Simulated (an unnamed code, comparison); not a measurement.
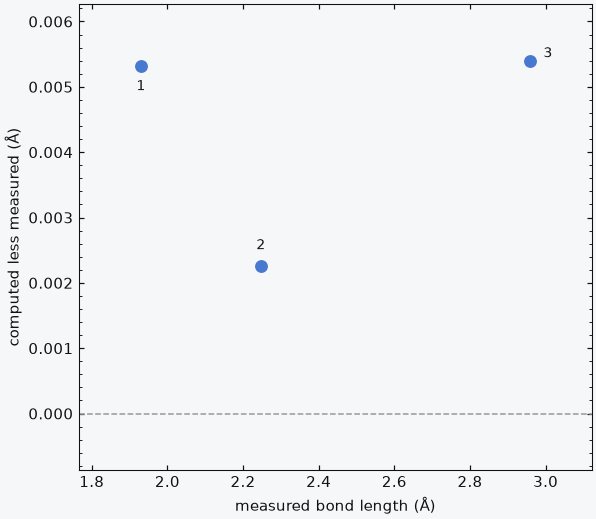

Figure. Comparison of calculated and measured values of the bond length for Ba₂CaTeO₆, space group Fm-3m (No. 225). The deviations are plotted against the measured values. Points: 1 = Te-O no.1; 2 = Ca-O no.2; 3 = Ba-O no.4.

The measurement: single-crystal X-ray diffraction; bulk crystal.

The mean deviation, computed less measured, is 0.004 Å and the mean absolute deviation 0.004 Å; every computed value is too high. The values, computed (measured): Te-O no.1 1.935 (1.930); Ca-O no.2 2.249 (2.247); Ba-O no.4 2.963 (2.958).

Computed with the unnamed code: density functional and related methods for the ideal system with static nuclei, beside a published experiment.

measurement temperature 293 K; method PBEsol; wave cutoff 420 eV; k mesh 6x6x6.

Notes kept with the whole set of runs made for this paper; some concern runs or levels that aren't shown here:
- Cells, moduli and phonons were computed without spin-orbit coupling.
- Plain PBE (with or without D3, U or spin-orbit coupling) is not among the levels shown.
- r2SCAN is not among the levels shown.

Time and hardware: 5 of the runs behind this (unnamed code; inputs of 10 atoms) needed 1 to 18 s of wall time each (median 6.6 s), on 4 threads of AMD EPYC 7R43 (Zen 3) or Intel Xeon Platinum 8488C (Sapphire Rapids). The hosts were shared with other jobs. The unnamed code was a development build.
